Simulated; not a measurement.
Al7FeP8: several calculations on one system

### Relaxation

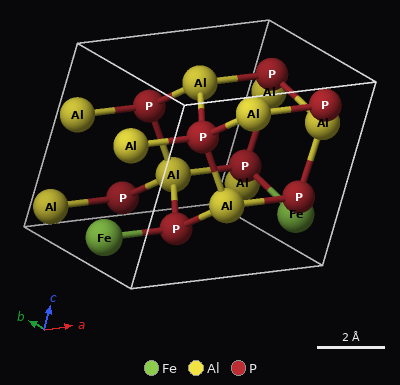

Starting structure of a defect cell of composition Al$_{7}$FeP$_{8}$ (coarse preliminary run). Style: ball-and-stick. Shown: the cell of the calculation, slightly off an axis.

Case: Fe on a Al site (b), charge +0, atoms relaxed at the host's cell.

Method: DFT PBE, scalar-relativistic, plane waves, PAW.

The input:
```yaml
crystal:
  lattice:
    - [0.0, 0.0, 6.3808424444]
    - [3.887622419, -6.7335595501, 0.0]
    - [3.8876224188, 6.7335595502, 0.0]
  atoms:
    - { symbol: Fe, position: [4.68392e-05, 0.3333333333, 0.1666666667], spin: 4.0 }
    - { symbol: Al, position: [4.68392e-05, 0.8333333333, 0.1666666667] }
    - { symbol: Al, position: [4.68392e-05, 0.3333333333, 0.6666666667] }
    - { symbol: Al, position: [4.68392e-05, 0.8333333333, 0.6666666667] }
    - { symbol: Al, position: [0.5000468392, 0.6666666667, 0.3333333333] }
    - { symbol: Al, position: [0.5000468392, 0.1666666667, 0.3333333333] }
    - { symbol: Al, position: [0.5000468392, 0.6666666667, 0.8333333333] }
    - { symbol: Al, position: [0.5000468392, 0.1666666667, 0.8333333333] }
    - { symbol: P, position: [0.3749531608, 0.3333333333, 0.1666666667] }
    - { symbol: P, position: [0.3749531608, 0.8333333333, 0.1666666667] }
    - { symbol: P, position: [0.3749531608, 0.3333333333, 0.6666666667] }
    - { symbol: P, position: [0.3749531608, 0.8333333333, 0.6666666667] }
    - { symbol: P, position: [0.8749531608, 0.6666666667, 0.3333333333] }
    - { symbol: P, position: [0.8749531608, 0.1666666667, 0.3333333333] }
    - { symbol: P, position: [0.8749531608, 0.6666666667, 0.8333333333] }
    - { symbol: P, position: [0.8749531608, 0.1666666667, 0.8333333333] }
  host:
    lattice:
      - [3.8876224189, 0.0, 0.0]
      - [-1.9438112095, 3.3667797751, 0.0]
      - [0.0, 0.0, 6.3808424444]
    atoms:
      - { symbol: Al, position: [0.3333333333, 0.6666666667, 4.68392e-05] }
      - { symbol: Al, position: [0.6666666667, 0.3333333333, 0.5000468392] }
      - { symbol: P, position: [0.3333333333, 0.6666666667, 0.3749531608] }
      - { symbol: P, position: [0.6666666667, 0.3333333333, 0.8749531608] }
basis:
  ecutwfc: 420
  xc_grid: 2
kpoints:
  mp_grid: { grid: [1, 1, 1], shift: [0.0, 0.0, 0.0] }
hamiltonian:
  xc: pbe
scf:
  occupations: { method: gaussian, width: 0.01 }
output:
  forces: true
  stress: false
  eigenvalues: true
  populations: true
  charged_corrections:
    defect_position: [4.684e-05, 0.33333333, 0.16666667]
    epsilon: [[10.2174, 0.0, 0.0], [0.0, 10.2174, 0.0], [0.0, 0.0, 10.9919]]
magnetization:
  spin_polarized: true
relax:
  adjacent_minimum: "off"
  f_tol: 0.025
  max_steps: 45
```

Launched with:
```bash
dft run input.yaml --threads 4 --pin off --max-ram 10240MiB --backend cpu --events-out ev --progress --plain --runs-dir out
```

Where does the relaxation end?

Over 2 accepted moves (3 points after the start) the energy falls by 84.7 meV per cell of the calculation. Largest force component: 0.45 eV/Å at the start, 0.022 eV/Å at the end. 1 step only repeated the SCF at the same geometry. The largest moves, 0.058 Å, are those of P13, P14 and P16. P16 goes roughly along [2 1 2]. Largest moves by element: P 0.058 Å, Al 0.047 Å, Fe 0.030 Å. The cell doesn't change. Some distances before and after: Fe1–P9 2.392 → 2.311 Å, Al5–P13 2.392 → 2.440 Å, Fe1–P13 2.382 → 2.337 Å, Al7–P15 2.392 → 2.430 Å. Bond angles that change, for instance: P13–Al2–P14 109.4° → 112.3°.

Step by step:

| step | E − E(0), meV/atom | largest force component, eV/Å | note |
| --- | --- | --- | --- |
| 0 | 0.00 | 0.4475 |  |
| 1 | -4.40 | 0.2091 |  |
| 2 | -5.30 | 0.0219 |  |
| 3 | -5.30 | 0.0220 | same geometry, SCF repeated |

After the run, drawn alike:

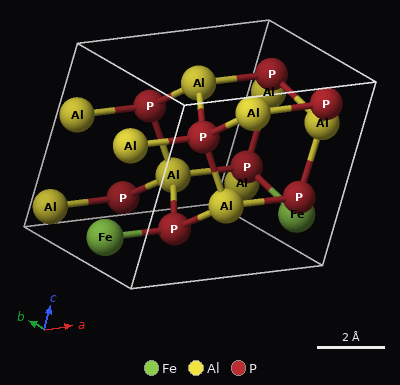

Limits of the set-up: the periodic images lie only 6.4 Å apart, so the values are limited by the cell's size.

### Relaxation

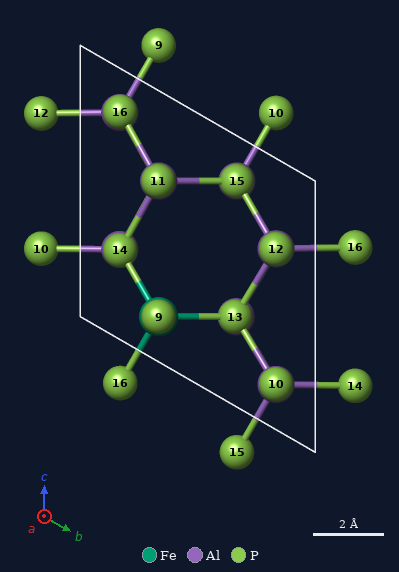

A defect cell of composition Al$_{7}$FeP$_{8}$ (coarse preliminary run), before the relaxation. The picture is a ball-and-stick view of the cell of the calculation, seen along the a axis.

Case: Fe on a Al site (b), charge +0, atoms relaxed at the host's cell, started again with a moment of 1 muB.

Theory: DFT PBE, scalar-relativistic, plane waves, PAW.

Input
```yaml
crystal:
  lattice:
    - [0.0, 0.0, 6.3808424444]
    - [3.887622419, -6.7335595501, 0.0]
    - [3.8876224188, 6.7335595502, 0.0]
  atoms:
    - { symbol: Fe, position: [0.0046703341, 0.3333333333, 0.1666666667], spin: 1.0 }
    - { symbol: Al, position: [-0.0022494407, 0.8332472849, 0.1664945698] }
    - { symbol: Al, position: [-0.0022494407, 0.3335054302, 0.6667527151] }
    - { symbol: Al, position: [-0.0022494407, 0.8332472849, 0.6667527151] }
    - { symbol: Al, position: [0.4982086593, 0.6634237384, 0.3317118692] }
    - { symbol: Al, position: [0.4982086593, 0.1682881308, 0.3317118692] }
    - { symbol: Al, position: [0.4926610689, 0.6666666667, 0.8333333333] }
    - { symbol: Al, position: [0.4982086593, 0.1682881308, 0.8365762616] }
    - { symbol: P, position: [0.3668570161, 0.3333333333, 0.1666666667] }
    - { symbol: P, position: [0.3775857006, 0.833839884, 0.167679768] }
    - { symbol: P, position: [0.3775857006, 0.332320232, 0.666160116] }
    - { symbol: P, position: [0.3775857006, 0.833839884, 0.666160116] }
    - { symbol: P, position: [0.8805457021, 0.6598062218, 0.3299031109] }
    - { symbol: P, position: [0.8805457021, 0.1700968891, 0.3299031109] }
    - { symbol: P, position: [0.8735397167, 0.6666666667, 0.8333333333] }
    - { symbol: P, position: [0.8805457021, 0.1700968891, 0.8401937782] }
  host:
    lattice:
      - [3.8876224189, 0.0, 0.0]
      - [-1.9438112095, 3.3667797751, 0.0]
      - [0.0, 0.0, 6.3808424444]
    atoms:
      - { symbol: Al, position: [0.3333333333, 0.6666666667, 4.68392e-05] }
      - { symbol: Al, position: [0.6666666667, 0.3333333333, 0.5000468392] }
      - { symbol: P, position: [0.3333333333, 0.6666666667, 0.3749531608] }
      - { symbol: P, position: [0.6666666667, 0.3333333333, 0.8749531608] }
basis:
  ecutwfc: 420
  xc_grid: 2
kpoints:
  mp_grid: { grid: [1, 1, 1], shift: [0.0, 0.0, 0.0] }
hamiltonian:
  xc: pbe
scf:
  occupations: { method: gaussian, width: 0.01 }
output:
  forces: true
  stress: false
  eigenvalues: true
  populations: true
  charged_corrections:
    defect_position: [4.684e-05, 0.33333333, 0.16666667]
    epsilon: [[10.2174, 0.0, 0.0], [0.0, 10.2174, 0.0], [0.0, 0.0, 10.9919]]
magnetization:
  spin_polarized: true
relax:
  adjacent_minimum: "off"
  f_tol: 0.025
  max_steps: 45
```

Launched with:
```bash
dft run input.yaml --threads 4 --pin off --max-ram 10240MiB --backend cpu --events-out ev --progress --plain --runs-dir out
```

Where does the relaxation end?

The largest moves, 0.15 Å, are those of P13, P14 and P16. P14 goes along [−1 2 −2]. Largest moves by element: P 0.15 Å, Al 0.03 Å. Fe stays in place. The cell doesn't change. Near-neighbour distances that change, for instance: Fe1–P13 2.337 → 2.215 Å, Al2–P13 2.389 → 2.480 Å, Fe1–P9 2.311 → 2.222 Å, Al2–P15 2.379 → 2.349 Å. Among the angles between lasting bonds that change: Fe1–P13–Al5 110.4° → 115.7°, Al2–P13–Al4 109.0° → 104.7°, P13–Al2–P14 112.3° → 116.3°. Over 5 geometry steps the energy falls by 0.334 eV per cell of the calculation. Largest force component: 1.2 eV/Å at the start, 0.0017 eV/Å at the end. Cost: 7.1 s on 4 threads of Arm Neoverse V2, with other jobs on the host, peak memory 0.45 GiB.

The end point in the same view:

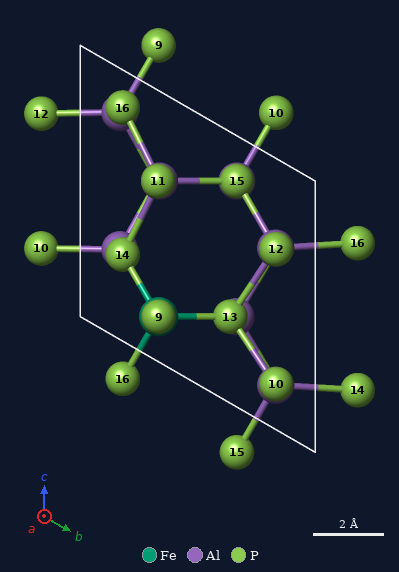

Limits of the set-up: the periodic images lie only 6.4 Å apart, so the values are limited by the cell's size.

### Defect

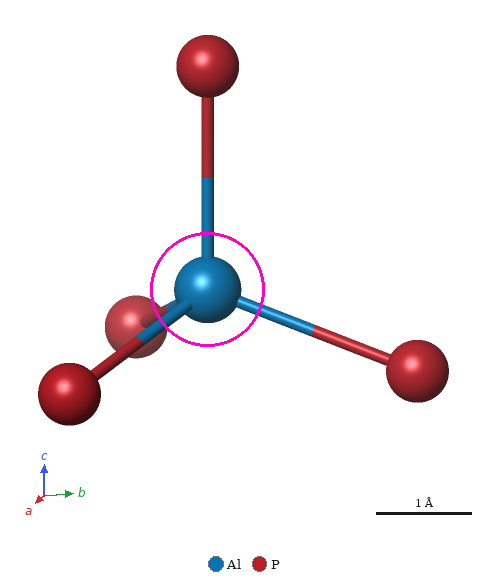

Perfect AlP. A ball-and-stick model of the atoms within 3.8 Å of one point, seen slightly off an axis.

Method: DFT PBE, scalar-relativistic, plane waves, PAW. Set-up: plane-wave cutoff 420 eV; k-point mesh 1 × 1 × 1; occupations gaussian; smearing width 0.01 eV; collinear spin. The cell is small and the k-mesh coarse, so the numbers are rough. The axes drawn are those of the host's conventional cell.

An aluminium atom is replaced by iron at the ringed place, in charge state 0. The supercell has 16 sites, and the atoms are relaxed at the host's cell.

How do the neighbours respond?

In the host the Al atom has 4 P at 2.38 to 2.39 Å; the Fe atom ends with 4 P at 2.22 Å. Of the host's atoms, a phosphorus atom moves furthest from its site, by 0.19 Å. The cell's net moment is 1.00 μB.

The relaxed defect, seen from the same direction:

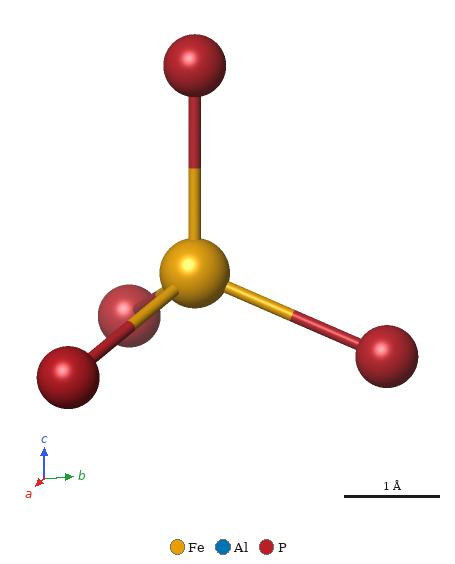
